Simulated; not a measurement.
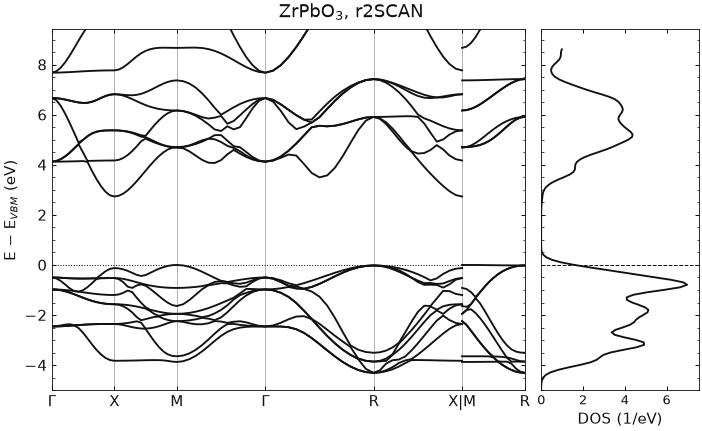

Band structure and density of states. Energies are counted from the top of the valence band. The DOS curve is built from the levels of the k mesh with Gaussians 0.55 eV wide, which also blur the band edges; ripples of that width can come from the mesh.

**Which Bravais lattice do the labels of the path belong to?**

A simple cubic lattice: the path Γ–X–M–Γ–R–X|M–R runs through the special points of its Brillouin zone.

System: cubic perovskite-type ZrPbO₃, space group Pm-3m (No. 221), 5 atoms in the cell.

```cif
data_structure
_symmetry_space_group_name_H-M 'P 1'
_symmetry_Int_Tables_number 1
_cell_length_a 4.2089
_cell_length_b 4.2089
_cell_length_c 4.2089
_cell_angle_alpha 90.000
_cell_angle_beta 90.000
_cell_angle_gamma 90.000
_cell_volume 74.56
loop_
_atom_site_label
_atom_site_type_symbol
_atom_site_fract_x
_atom_site_fract_y
_atom_site_fract_z
_atom_site_occupancy
Pb1 Pb 0.50000 0.50000 0.50000 1
Zr1 Zr 0.00000 0.00000 0.00000 1
O1 O 0.00000 0.50000 0.00000 1
O2 O 0.00000 0.00000 0.50000 1
O3 O 0.50000 0.00000 0.00000 1
```

Level of theory: r2SCAN, built-in PAW, no spin polarisation, no spin-orbit coupling, 6×6×6 k mesh, 500 eV cutoff.

**Metal, semiconductor or insulator, and what is the gap?**

A semiconductor. The gap along this path is 2.73 eV and indirect, from the valence-band top at M to the conduction-band bottom at X; the smallest direct gap is 2.86 eV, at X. At R the top valence band lies only 0.02 eV lower.

**How much do the top valence band and the lowest conduction band disperse along the path?**

The top valence band spans 0.8 eV and the lowest conduction band 3.2 eV.

**How many bands meet at the valence-band top?**

The top valence level at M is a single band, not degenerate (spin aside).

**What are the direct gaps at R, Γ and M?**

The direct gaps are 5.93 eV at R, 4.62 eV at Γ and 4.68 eV at M.

Spin-orbit coupling is left out, which matters for Pb. The PAW data sets were made with another functional. The cell is at −6 GPa in this functional. ZrPbO3 is cubic only at high temperature; at room temperature it is distorted.

Timing: the r2SCAN band structure behind this (5 atoms in its input) took 7.5 s of wall time on 2 threads of Arm Neoverse V2, with a peak memory of 0.52 GiB. The command was `dft run input.yaml --threads 2 --pin off --max-ram 5632MiB --backend cpu --events-out ev --progress --plain --runs-dir out`. The host was shared, and the program was a development build.
